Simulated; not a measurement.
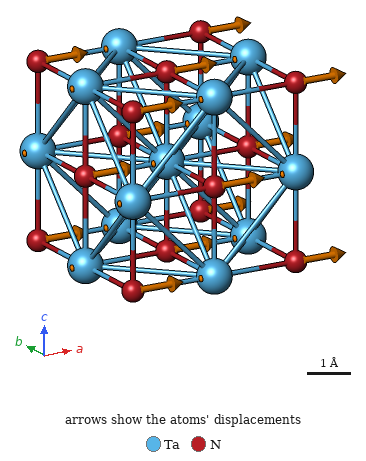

One vibrational mode of a crystal of TaN at the zone centre. The orange arrows are the displacements of the atoms (eigenvector over the root of the mass), of arbitrary overall length and sign. A ball-and-stick model of the conventional cell (4 times the calculation's cell), seen from a free direction. Lengths and directions refer to the drawn axes.

Computed with DFT PBE, scalar-relativistic, plane waves, PAW. Settings: plane-wave cutoff 420 eV; k-point mesh 24 × 24 × 24; occupations gaussian; smearing width 0.15 eV; no spin polarisation.

Question: Give the symmetry, activity and frequency of this mode.

Answer: This is the T₁u mode (triply degenerate; one member of the set is drawn) at 384 cm⁻¹, the only optical level, infrared-active by symmetry. The N sublattice moves against the Ta sublattice, along a; it stretches short N–Ta bonds (2.21 Å); the kinetic energy is shared as N 93 %, Ta 7 %. In this calculation the crystal has no gap, so free carriers would screen its infrared response.

Cost: the PBE phonon run behind this needed 43 s on 2 threads of Intel Xeon Platinum 8259CL (Skylake/Cascade Lake), with a peak memory of 0.84 GiB. Command: `dft run input.yaml --threads 2 --pin off --max-ram 5120MiB --backend cpu --events-out ev --progress --plain --runs-dir out`. The host was shared, so the time is rough. The program was a development build.
